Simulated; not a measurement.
Here is a crystal structure:

```xyz
9
Lattice="3.1752 0.0000 0.0000 -1.5876 2.7498 0.0000 0.0000 0.0000 18.5818" Properties=species:S:1:pos:R:3 pbc="T T T"
Mo    1.5876    0.9166    6.1921
S     1.5876    0.9166    1.5524
S     0.0000    1.8332    4.6372
Mo    0.0000    1.8332   12.3861
S     0.0000    1.8332    7.7463
S     0.0000    0.0000   10.8311
Mo    0.0000    0.0000   18.5800
S     0.0000    0.0000   13.9402
S     1.5876    0.9166   17.0250
```

Characterise the structure given above.

Answer. The material is MoS2. Its lattice is rhombohedral (trigonal R), its space group R3m (No. 160). It has 9 atoms to the cell (3 Mo, 6 S). Around each Mo lie six S in a trigonal prismatic arrangement at 2.40 Å. The neighbours of S are three Mo in a trigonal pyramidal arrangement at 2.40 Å. Some metal-metal contacts may not be counted. The contacts within bonding distance build MoS2 layers parallel to (001).

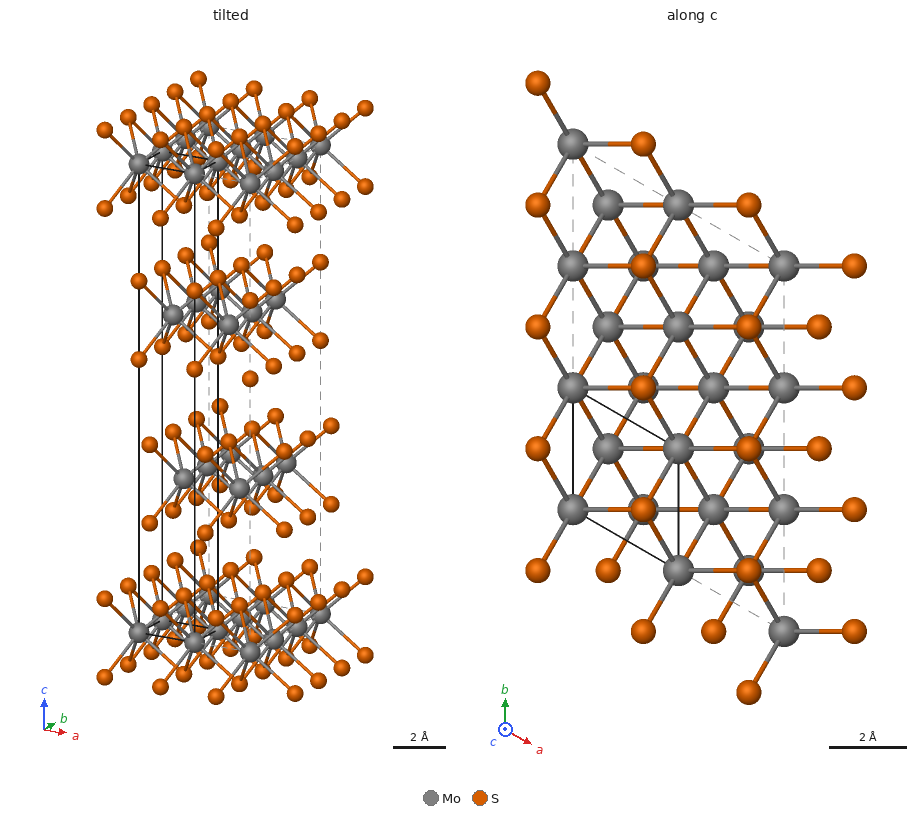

The crystal in a ball-and-stick representation, seen slightly off an axis and along the c axis. A block of 2×3×1 cells is shown, with one conventional unit cell in solid outline. Some atoms of the next cells are drawn as well. Colours: molybdenum grey, sulfur orange.

Origin of the cell: a structure based on an entry of the Crystallography Open Database. Earlier steps of the study may have refined or changed the cell and positions. It went into a calculation with the program.

Timing: the PBE single point behind this (3 atoms in its input) took 12 s of wall time on 4 threads of Intel Xeon at 2.5 GHz (Skylake/Cascade Lake), with a peak memory of 0.46 GiB. The command was `dft run input.yaml --threads 4 --pin off --max-ram 4608MiB --backend cpu --events-out ev --progress --plain --runs-dir out`. The host was shared with other jobs. The program was a development build.
